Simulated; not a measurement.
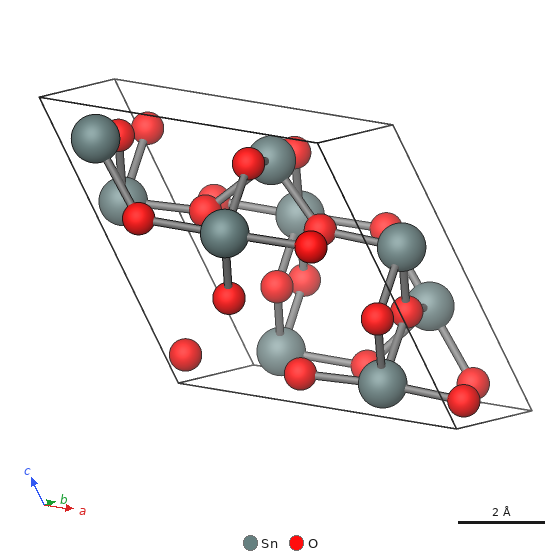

This ball-and-stick model is shown from a general direction. The frame is the supercell; atoms at its boundary are shown with their periodic copies. The host is SnO₂, in a cell of 24 sites, and the cell carries a charge of -2.

### Describe the defect.

A tin vacancy. Around the empty site lie six O at about 2.2 Å.

The numbers come from an electronic-structure code, DFT PBE, scalar-relativistic, plane waves, PAW, using a basis cut at 420 eV, a 3×3×3 k-point grid, Gaussian smearing of 0.01 eV, collinear spins.

### Does the defect carry a magnetic moment?

Yes, a net moment of 2.0 μB per cell in this solution, though bands are partly filled on the k-mesh, so it needn't be a moment of the defect.

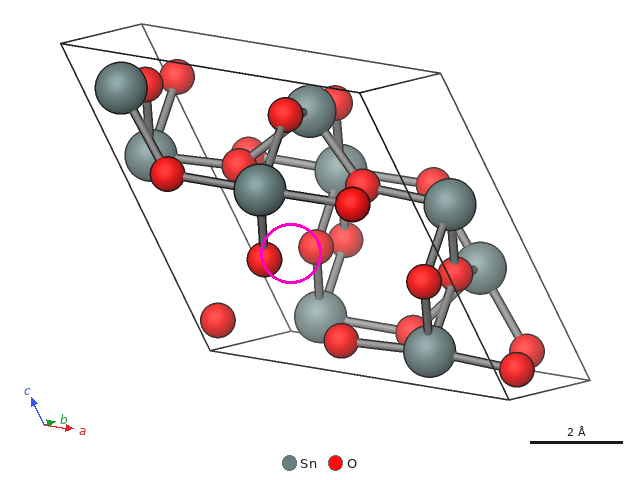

The same cell with a ring at the defect's site.

The atoms were relaxed in the host's cell with the program, DFT PBE, scalar-relativistic, plane waves, PAW.

Run time: the PBE relaxation behind this (23 atoms in its input) took 3.4 min of wall time on 4 threads of Arm Neoverse V2, with a peak memory of 1.5 GiB. The machine was shared, and the program was a development build.
